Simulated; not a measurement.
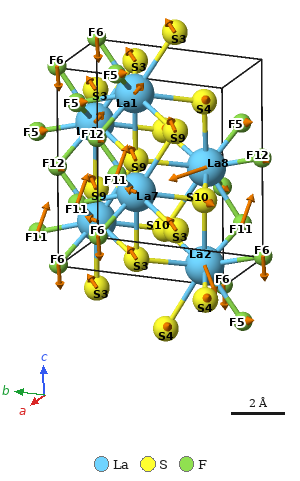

A relaxation of a crystal of LaSF (built on the database structure type). The starting structure is drawn; orange arrows show the displacements (the part carried along by the change of the cell is left out), magnified 20 times.

Style: ball-and-stick. Shown: the cell of the calculation, reduced to other axes, from a free direction. Lengths and directions refer to the drawn axes.

Case: shaken.

Level of theory: DFT, PBEsol, plane waves, PAW. Set-up: plane-wave cutoff 420 eV; k-point mesh 4 × 2 × 4; occupations fermi dirac; smearing width 0.05 eV; no spin polarisation; cell and atoms relaxed; force threshold 0.01 eV/Å; at most 120 steps.

Describe the change and its energy.

The energy falls by 0.107 eV per cell of the calculation in 4 accepted moves (7 points after the start). Largest force component: 0.67 eV/Å at the start, 0.0003 eV/Å at the end. The pressure goes from 1.14 to 0.00 GPa. The line search rejected the trial step at point 1 of the run, counted from 0. The SCF was repeated twice at an unchanged geometry on a basis and grid sized afresh for the cell, which shifted the energy by 3.8 meV per cell of the calculation at most. The atom that moves furthest relative to the cell is La8 (0.082 Å along [1 3 −1]). Largest moves by element: La 0.082 Å, F 0.063 Å, S 0.044 Å. The volume changes by +0.9 %, with a 4.011 → 4.005 Å (−0.2 %), b 6.829 → 6.899 Å (+1.0 %), c 8.011 → 8.010 Å (0.0 %), α 89.8° → 90.0°, β 89.0° → 90.0°, γ 89.7° → 90.0°. Some distances before and after: La2–F11 2.454 → 2.556 Å, F5–La8 2.465 → 2.556 Å, La8–F12 2.488 → 2.556 Å, La2–S10 2.883 → 2.950 Å. Among the angles between lasting bonds that change: La8–F12–La8 106.9° → 103.1°, La1–F5–La8 109.7° → 112.7°, La2–F11–La7 115.5° → 112.7°. The space group (tolerance 0.01 Å) goes from P1 (No. 1) to P4/nmm (No. 129). Cost: 60 s on 1 × NVIDIA H100 80GB HBM3 with 2 threads of AMD EPYC 7R13 Processor (Zen 3) (shared host), peak memory 1.2 GiB.
